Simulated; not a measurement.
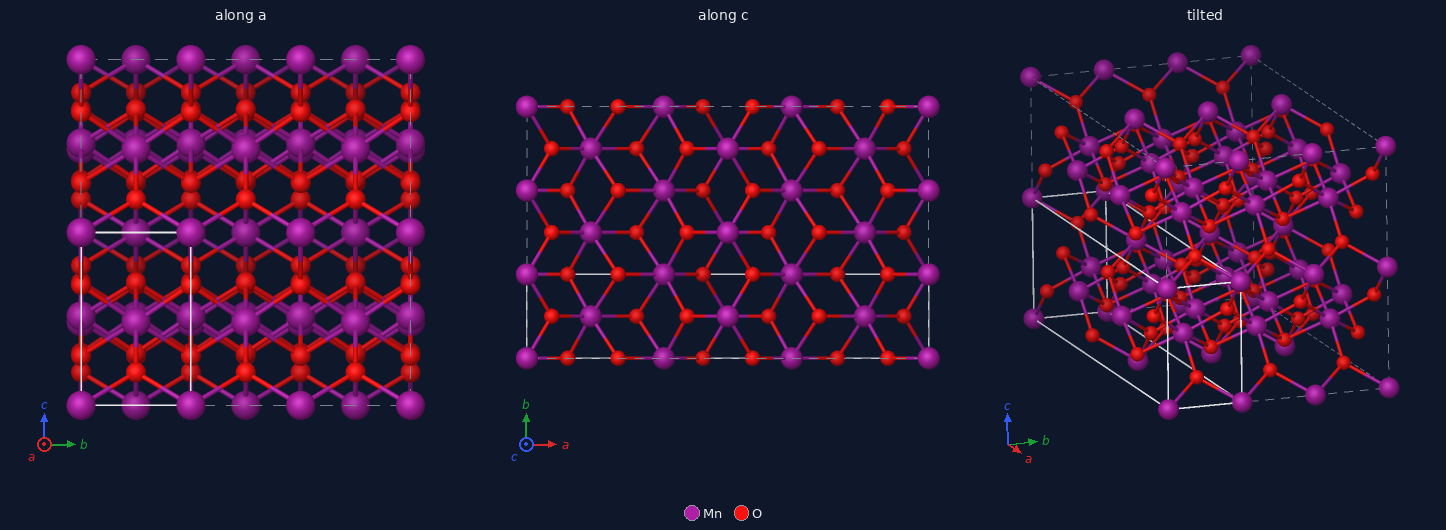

The figure gives a ball-and-stick picture of the atoms, viewed along the a axis, along the c axis and slightly off an axis. Solid lines give the conventional unit cell, repeated here 1×3×2 times.

- Formula: MnO2.
- The atoms follow space group C2/m (No. 12); the Bravais lattice is base-centred monoclinic.
- With Z = 6, the cell contains 6 Mn, 12 O.
- Each Mn has six O in a distorted octahedral arrangement. The O atoms are each bonded to three Mn. Some metal-metal contacts may not be counted.
- The bonds build a three-dimensional framework.

It goes back to a structure as deposited in the Crystallography Open Database. The geometry comes from a coarse first relaxation with the program, DFT PBE, scalar-relativistic, plane waves, PAW.

The PBE cell relaxation behind this (9 atoms in its input) took 37 s of wall time on 4 threads of Intel Xeon 6975P-C (Granite Rapids), with a peak memory of 0.72 GiB. The host was shared with other jobs. The program was a development build.
